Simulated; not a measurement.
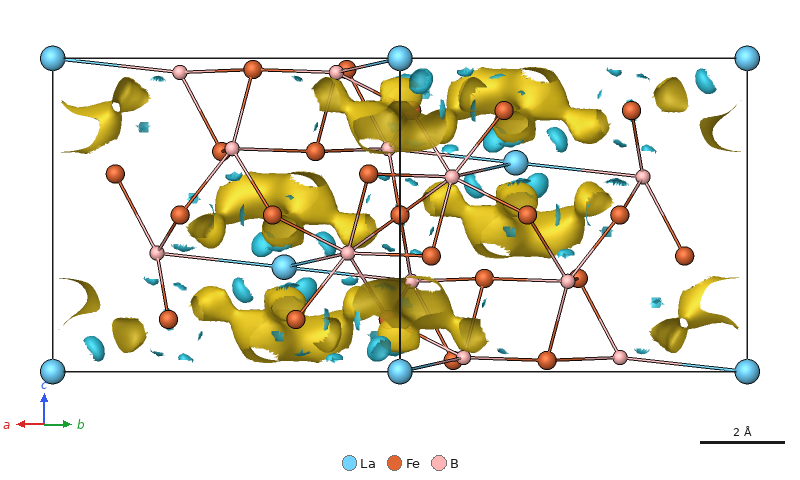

The picture shows: LaFe₁₂B₆. Density of the crystal less the densities of its La sublattice and of the rest (Fe and B), each computed alone with the atoms in place (the rest with spin, the La sublattice without): yellow surfaces at +0.02 and cyan ones at −0.02 e/Å³, in the conventional cell seen along [110] (the regions close to the nuclei are left out). Cores are masked to 1.0 Å (La), 0.9 Å (Fe) and 0.7 Å (B).

Space group R-3m; spin-polarised. Net moment 18.3 μB in the 19-atom cell of the calculation; other magnetic orders weren't tried. The cell comes from a database of computed structures, not from a measurement.

Theory: DFT PBE, scalar-relativistic, plane waves, PAW.

In a PAW calculation such maps are meaningful between the atoms, not at the nuclei.

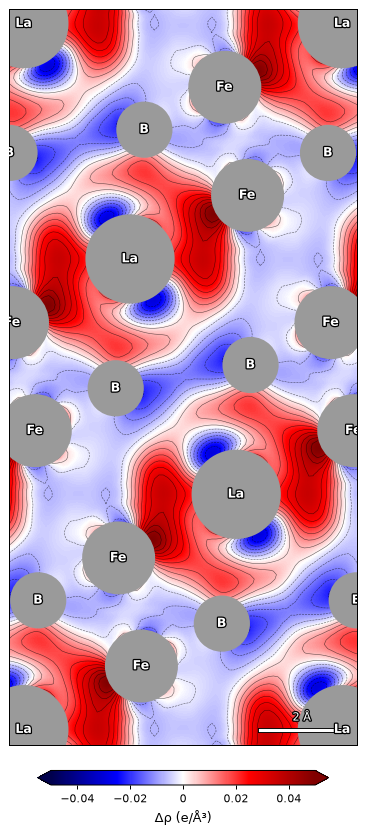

The same field as a map on the (110) plane of the conventional cell, with grey discs over the atomic cores.

How does charge move when the La sublattice is put in?

Answer. Over the whole cell, outside the masked cores, the largest gain, 0.05 e/Å³, lies 1.0 Å from an iron nucleus, and the largest loss lies at the edge of the masked core of La.
About 1.1 e is rearranged for each La atom.
By Bader's partition La carries +1.49 e, so it gives electrons to the rest. Among metals such charges hang on how the charge between the atoms is shared out.

What is E(crystal) − E(La sublattice) − E(rest) for each La atom?

Answer. E(crystal) − E(La sublattice) − E(rest) is −8.9 eV for each La atom (negative: bound). The references are the frozen sublattices, not the elements, so this isn't a formation energy. A moment in a sublattice run without spin would make it less negative.

Cost: 3 timed runs behind this needed 8.7 s to 5.6 min of wall time each, on 4 threads of Arm Neoverse N1. Launch command: `dft run input.yaml --threads 4 --pin off --max-ram 8192MiB --backend cpu --events-out ev --progress --plain --runs-dir out`. The hosts were shared with other jobs. The program was a development build.
